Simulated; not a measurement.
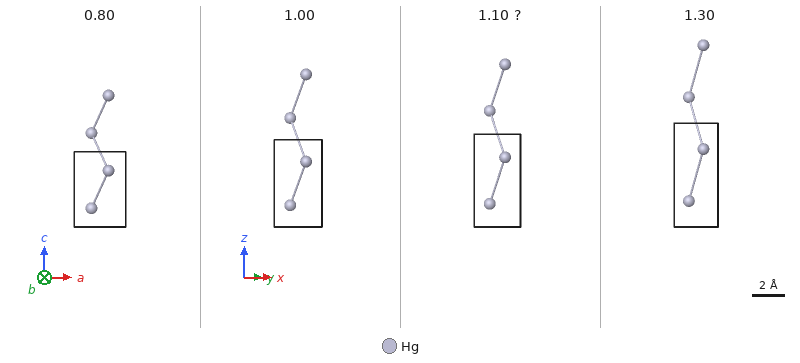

Energy scan for a crystal of Hg (P6_3/mmc), in which the ratio of the cell's length along z to its lengths across, counted as 1 for the reference, is changed at fixed volume (a c/a path), with the atoms kept at their fractional coordinates. x, y and z are the Cartesian axes of the input. Style: ball-and-stick. Shown: the cell of the calculation, repeated 1 × 3 × 2 with one cell outlined, along the b axis.

Method: DFT PBEsol, scalar-relativistic, plane waves, PAW. Set-up: plane-wave cutoff 420 eV; k-point mesh 18 × 18 × 10; occupations gaussian; smearing width 0.15 eV; no spin polarisation. Energies (free energies at the smearing named) are counted from the cell as listed in its source, which wasn't relaxed.

```
axial ratio over its reference value  ΔE (meV/atom)
                                0.80           −7.7
                                0.85           −2.6
                                0.92           −0.5
                                0.96           −0.7
                                1.00            0.0
                                1.05            2.6
                                1.10              ?
                                1.20           17.7
                                1.30           30.7
```

Q: Fill in the missing row.

A: A straight line between the two neighbours gives 7.6 meV/atom. A cubic through the four nearest rows (1.00, 1.05, 1.20, 1.30) gives, with Lagrange weights, (−0.3333)(0.0) + (1.0667)(2.6) + (0.3333)(17.7) + (−0.0667)(30.7) = 6.6 meV/atom. The calculation gives 7.0 meV/atom, so the cubic is 0.4 meV/atom too low and the straight line 0.6 meV/atom too high, as the curve bends upwards here.

The whole profile:

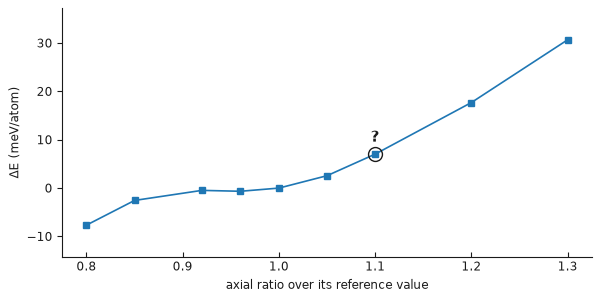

Timing: 9 of the runs behind this (PBEsol single point; inputs of 2 atoms) took 6 to 6.8 s of wall time each (median 6.3 s), on one thread (processor not recorded). The program was a development build.
